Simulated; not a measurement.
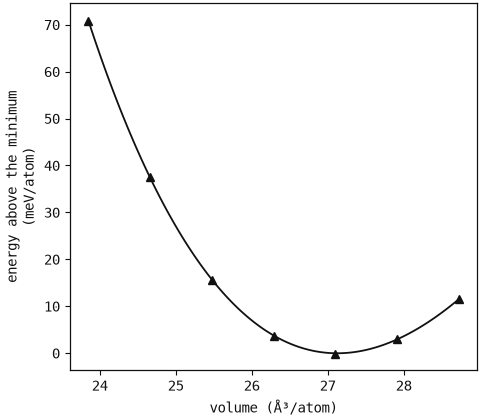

The picture above shows the energy above the minimum against volume for CaSb₂, space group P2_1/m (No. 11).

Starting cell:
```xyz
6
Lattice="4.5903 0.0000 -0.0850 0.0000 4.2395 0.0000 -2.1421 0.0000 8.3951" Properties=species:S:1:pos:R:3 pbc="T T T"
Ca    1.1886    1.0599    2.4342
Ca    1.2596    3.1796    5.8759
Sb    3.4411    1.0599    0.0408
Sb   -0.9929    3.1796    8.2693
Sb   -1.0481    1.0599    5.2353
Sb    3.4963    3.1796    3.0748
```

How it was computed, with an electronic-structure code: third-order Birch-Murnaghan fit to density functional energies at scaled volumes of the given relaxed cell, shape and atoms relaxed at each volume (as far as symmetry leaves them free); energies count from the fitted minimum; plane waves with PAW datasets, Γ-centred k mesh. Level: PBEsol, no spin polarisation.

```csv
setting,value
wave cutoff,420 eV
k mesh,8×8×4
occupations,Gaussian
smearing width,0.1 eV
```

From this curve and the settings, what does the calculation give for the pressure at the same points?

The pressure falls from 7.82 GPa at volume 23.848 Å³/atom to −2.05 GPa at 28.726 Å³/atom, and changes sign near 27.10 Å³/atom.

| volume (Å³/atom) | pressure (GPa) |
| --- | --- |
| 23.848 | 7.82 |
| 24.661 | 5.37 |
| 25.474 | 3.28 |
| 26.287 | 1.51 |
| 27.100 | 0.00 |
| 27.913 | −1.25 |
| 28.726 | −2.05 |

Wall time of the runs with 6 atoms in the input, where recorded: PBEsol fixed-volume relaxation (6 runs), 88 s to 4.5 min each; PBEsol cell relaxation, 3.8 min. They ran on 2 threads of Arm Neoverse V2. The times give a sense of scale, and aren't a controlled comparison. The hosts were shared, so the times are rough. The program was a development build.
